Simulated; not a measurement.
Geometry relaxation, with input and output: Ge5H3 (part 1 of 4)

The run: geometry relaxation of Ge5H3 (slab, 8 atoms in the cell). Method and program: DFT r2SCAN, scalar-relativistic, plane waves, PAW, spin-polarised.

The structure derives from an entry of the Crystallography Open Database. The input holds or restrains some coordinates. Figures and captions count atoms from 1; the log counts them from 0 in places.

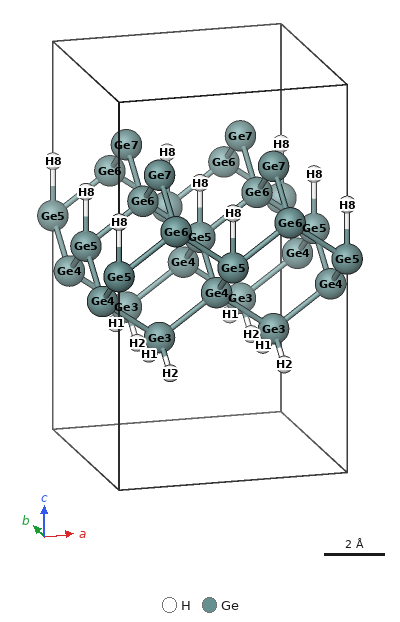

The starting structure (ball-and-stick view of the 2 × 2 repeat of the cell, with the vacuum cut short, seen slightly off an axis; atoms are numbered from 1 in the order of the input). An atom can appear more than once, as a periodic image.

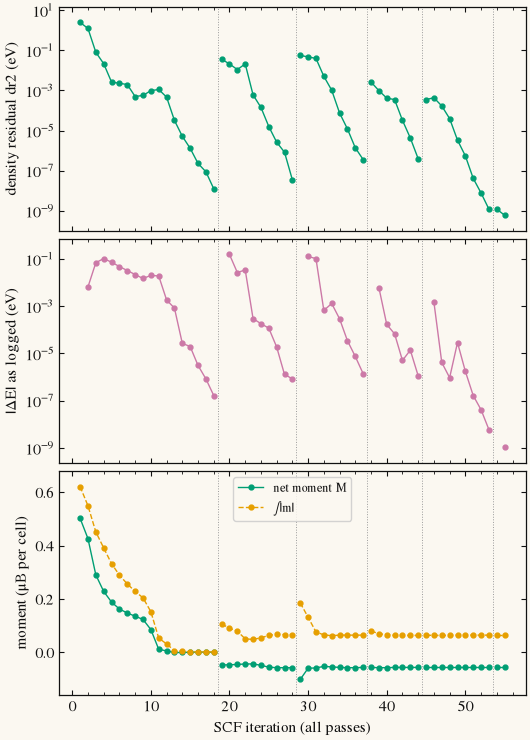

Convergence of the self-consistent field: density residual dr2, size of the energy change and magnetic moment against the SCF iteration. Dotted lines part the SCF passes that the log prints in full. The net moment goes from 0.5 to −0.1 μB per cell.

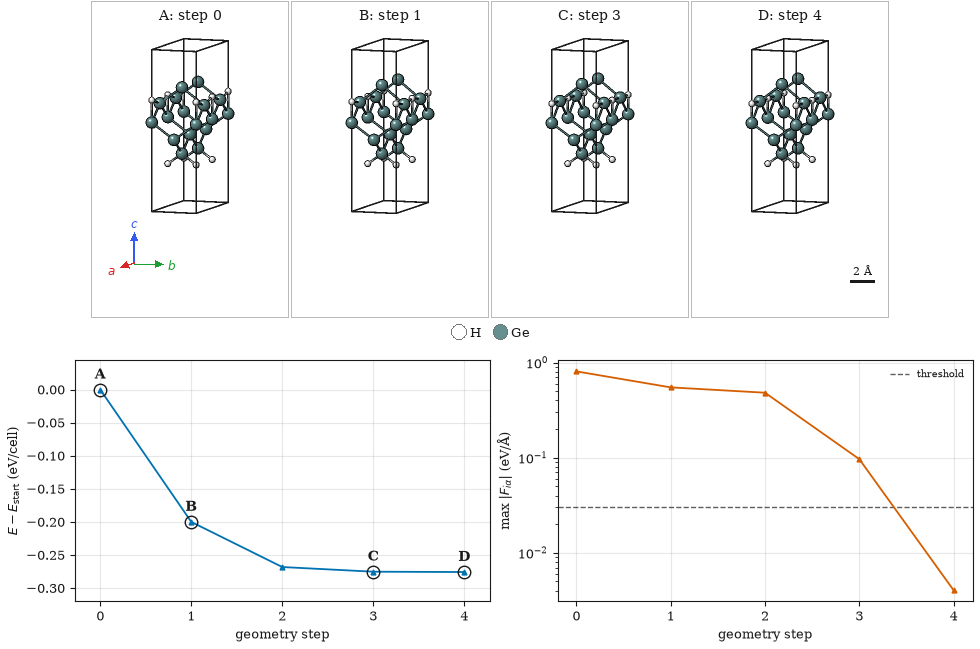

Frames of the restrained relaxation (ball-and-stick view of the 2 × 1 repeat of the cell, with the vacuum cut short, seen slightly off an axis) above the curves, on which the letters mark them (the first geometry is step 0 here and step 1 in the log).

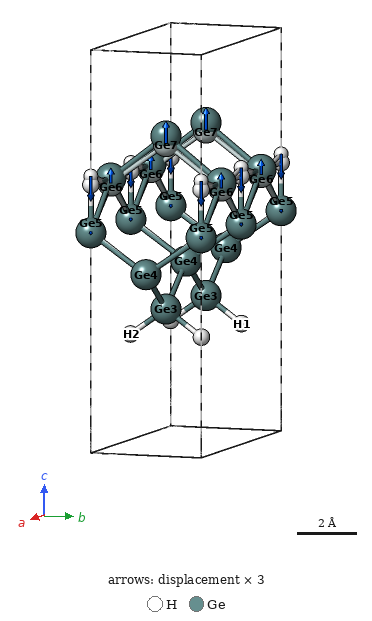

Start (faint) and end (solid) with the displacements as blue arrows, magnified 3 times (ball-and-stick view of the 2 × 1 repeat of the cell, with the vacuum cut short, seen slightly off an axis). H8 moves most: 0.30 Å. Largest moves by element: H 0.30 Å, Ge 0.27 Å. The cell stays as it was. Among the contacts that change: Ge5–H8 1.907 → 1.656 Å, Ge5–Ge6 2.458 → 2.601 Å, Ge6–H8 2.065 → 2.006 Å, Ge6–Ge7 2.474 → 2.525 Å. Among the angles that change: H8–Ge6–H8 152.7° → 180.0°, Ge6–H8–Ge6 152.7° → 180.0°, Ge5–Ge6–H8 158.4° → 140.5°. The energy falls by 0.276 eV per cell of the calculation in 4 geometry steps. The largest force component left free by the constraints goes from 0.81 to 0.004 eV/Å. (Atoms are counted from 1 in the order of the input.)

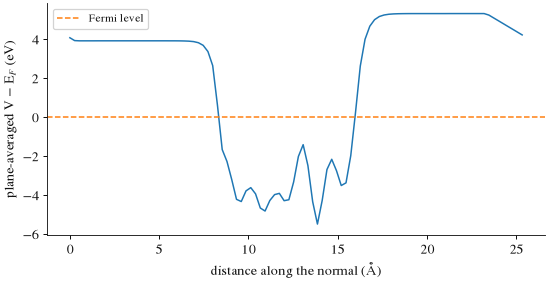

Plane average of the electrostatic potential energy of an electron across the cell, from the Fermi level. The vacuum level lies 5.31 eV above the Fermi level on the upper side and 3.91 eV on the lower.

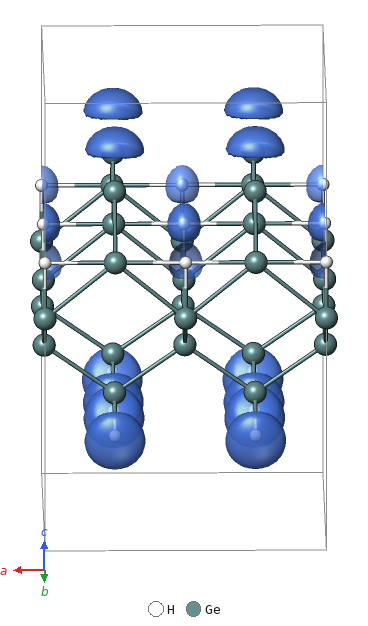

Isosurface of the electron localisation function at 0.85 (blue), seen at an oblique angle. Only the valence region is drawn (cores and ρ < 0.01 e/Å³ removed). Sticks mark near contacts. Along the contacts the grid gives the following. Ge–H (1.58 Å): the ELF climbs to about 1 towards the hydrogen, as it does in any bond to H. Ge–Ge (2.42 Å): the ELF peaks at about 0.80 between the atoms (a shared electron pair). In a PAW calculation such maps are meaningful between the atoms, not at the nuclei.

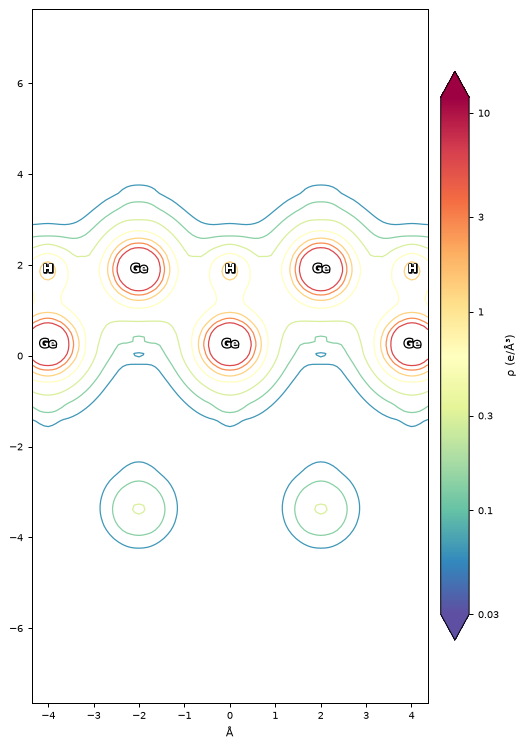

Valence pseudo-density on the (010) plane of the calculation cell, a cut from vacuum to vacuum. The section cuts through Ge and H sites. Ge–H (1.66 Å): ρ at the midpoint is about 0.76 e/Å³. Ge–Ge (2.60 Å): the density is about 0.37 e/Å³ at the midpoint. The density dies away to nearly zero in the vacuum.

These pictures come from the run below.

## The input
```yaml
crystal:
  lattice:
    - [4.0128368559, 0.0, 0.0]
    - [0.0, 4.0128368559, 0.0]
    - [0.0, 0.0, 25.5873003052]
  atoms:
    - { symbol: H, position: [0.5, 0.8214857833, 0.3321960464] }
    - { symbol: H, position: [0.5, 0.1785142167, 0.3321960464] }
    - { symbol: Ge, position: [0.5, 0.5, 0.36785014] }
    - { symbol: Ge, position: [0.0, 0.5, 0.4232976495] }
    - { symbol: Ge, position: [0.0, 0.0, 0.4782581781] }
    - { symbol: Ge, position: [0.5, 0.0, 0.5337358454] }
    - { symbol: Ge, position: [0.5, 0.5, 0.5903144053] }
    - { symbol: H, position: [0.0, 1.0, 0.552795793], spin: 1.0 }
basis:
  ecutwfc: 500
kpoints:
  mp_grid: { grid: [7, 7, 1] }
hamiltonian:
  xc: r2scan
scf:
  occupations: { method: gaussian, width: 0.05 }
output:
  forces: true
  eigenvalues: true
  populations: true
  write_density: true
  write_potential: true
  elf: true
  volumetric_format: npy
magnetization:
  spin_polarized: true
relax:
  adjacent_minimum: "off"
  f_tol: 0.03
  max_steps: 70
  constraints: [{ sites: [0, 1, 2, 3] }]
efield:
  axis: 3
  dipole_correction: true
```

Command:
```bash
dft run input.yaml --threads 2 --pin off --max-ram 5120MiB --backend cpu --events-out ev --progress --plain --runs-dir out
```

## What the program printed
```
Engine: dft, x86_64-unknown-linux-gnu
Pseudopotentials: kind: paw
Pseudopotential: H, paw, valence charge 1, recommended cutoff 500 eV (meta_gga), H.paw
Pseudopotential: Ge, paw, valence charge 14, recommended cutoff 500 eV (meta_gga), Ge.paw
Functional definition: r2SCAN
  parameter k0 = 0.174
  parameter k1 = 0.065
  parameter a1 = 4.9479
  exchange = r2scan_x(k0 = k0, k1 = k1, a1 = a1)
  correlation = r2scan_c
Crystal: 8 atoms, lattice volume = 412.029 Å³
Basis set: ecut = 500 eV, 10525 PW (Γ), exchange–correlation on 120×120×768 points (64 copies of the dense FFT grid, shifted against one another)
Bands: 45, of which v1, the nominal top of the filled ones, is band 37 counted from 1 (36 counted from 0)
Symmetry: 4 space group operations
k-points: 16 of 49
Non-local potential: H, projectors of the file, l = 0: 2, l = 1: 1
Non-local potential: Ge, projectors of the file, l = 0: 2, l = 1: 2, l = 2: 3, l = 3: 1
PAW form: soft (Blöchl's): semilocal exchange-correlation on the pseudo side does not see the compensation charge
PAW frozen core: Ge, regenerated for the run's functional (the file was generated under x = pbe(κ = 0.804, μ = 0.2195149727645171), c = pbe(β = 0.06672455060314922))
PAW one-centre angular grid: H, 302 points (default); XC on 160 Gauss nodes
PAW one-centre angular grid: Ge, 590 points (default); XC on 160 Gauss nodes
Initial density: superposition of atomic densities (neutral atoms: chi_scale 0, normalization atom)
Starting moments: Σ|m| = 1 μB on 1 of 8 sites
Initial wavefunctions: pseudopotential atomic-orbital guess
Functional: x = r2scan, c = r2scan; τ floored in thin density (d = 2e-4 eV/Å³)
```

The r2SCAN relaxation behind this (8 atoms in its input) took 4.2 min of wall time on 2 threads of Intel Xeon Platinum 8488C (Sapphire Rapids), with a peak memory of 1.7 GiB. The host was shared, so the time is rough. The program was a development build.
